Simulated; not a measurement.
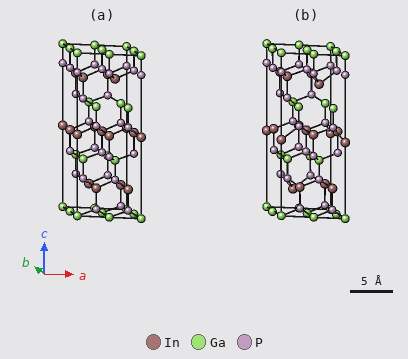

The structure of a defect cell of composition In$_{4}$Ga$_{4}$P$_{7}$ before (left) and after (right) a relaxation, at one scale.

A ball-and-stick model of the conventional cell (3 times the calculation's cell) (origin shifted), seen slightly off an axis. Lengths and directions refer to the drawn axes.

Case: P vacancy, atoms relaxed.

Method: DFT PBE, scalar-relativistic, plane waves, PAW. Set-up: plane-wave cutoff 420 eV; k-point mesh 6 × 6 × 4; occupations gaussian; smearing width 0.05 eV; no spin polarisation; atoms relaxed in a fixed cell; force threshold 0.02 eV/Å; at most 50 steps.

### Describe what moved and what it gained.

The run was cut off at its time limit before it had confirmed the relaxation, so the last structure need not be the relaxed one. The energy falls by 0.217 eV per cell of the calculation in 5 geometry steps. Largest force component: 0.52 eV/Å at the start, 0.033 eV/Å at the end. The largest move is that of an In atom, 0.64 Å along −c. By element the largest moves are In 0.64 Å, Ga 0.20 Å, P 0.16 Å. The cell doesn't change. Among the contacts that change: In–P 2.526 → 2.698 Å, Ga–P 2.454 → 2.417 Å, In–P 2.576 → 2.614 Å, Ga–P 2.378 → 2.355 Å. Bond angles that change, for instance: P–In–P 106.7° → 89.3°, In–P–Ga 112.1° → 124.5°, Ga–P–Ga 111.3° → 100.1°.

Limits of the set-up: the periodic images lie only 8.1 Å apart, so the values are limited by the cell's size.

Run time: the PBE relaxation behind this (15 atoms in its input) was stopped at its time limit after 5.5 min of wall time on 4 threads of Intel Xeon Platinum 8375C (Ice Lake), with a peak memory of 1.7 GiB. The command was `dft run input.yaml --threads 4 --pin off --max-ram 9216MiB --backend cpu --events-out ev --progress --plain --runs-dir out`. The host was shared with other jobs. The program was a development build.
